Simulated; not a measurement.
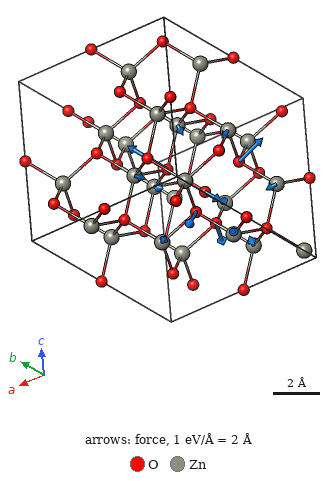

Starting geometry of a defect cell of composition Zn23O25 with the computed forces as blue arrows. The picture is a ball-and-stick view of the cell of the calculation (origin shifted), seen from a free direction.

Case: O on a Zn site (b), charge +0, atoms relaxed at the host's cell.

Level of theory: DFT PBE, scalar-relativistic, plane waves, PAW. Settings: plane-wave cutoff 420 eV; k-point mesh 2 × 2 × 2; occupations gaussian; smearing width 0.01 eV; mesh shifted by (0.5, 0.5, 0.5); no spin polarisation; atoms relaxed in a fixed cell; force threshold 0.025 eV/Å; at most 45 steps.

> What follows when this structure is relaxed?

It isn't relaxed: the largest force vector, on an O atom, is 1.09 eV/Å. The final displacements follow the starting forces only in part (cosine between the two patterns 0.44). Over 9 accepted moves (11 points after the start) the energy falls by 1.593 eV per cell of the calculation. The largest force component goes from 1.1 to 0.012 eV/Å. The line search rejected the trial step at point 5 of the run, counted from 0. 1 step only repeated the SCF at the same geometry. The largest move is that of an O atom, 0.63 Å along [1 1 1]. Largest moves by element: O 0.63 Å, Zn 0.17 Å. The cell doesn't change. Some distances before and after: O–Zn 2.007 → 2.110 Å, O–Zn 1.999 → 1.912 Å, O–Zn 2.007 → 2.051 Å, O–Zn 1.999 → 2.036 Å. Bond angles that change, for instance: O–Zn–O 108.7° → 94.2°, Zn–O–Zn 108.7° → 98.1°, Zn–O–Zn 110.3° → 119.9°. The run may lie on a higher electronic state than the lowest, so the end point isn't shown to be the ground-state structure.

Limits of the set-up: the periodic images lie only 8.4 Å apart, so the values are limited by the cell's size.

Cost: the PBE relaxation behind this (48 atoms in its input) took 2.8 min of wall time on 4 threads (processor not recorded). The command was `dft run input.yaml --threads 4 --pin off --max-ram 6144MiB --backend cpu --events-out ev --progress --plain --runs-dir out`. The program was a development build.
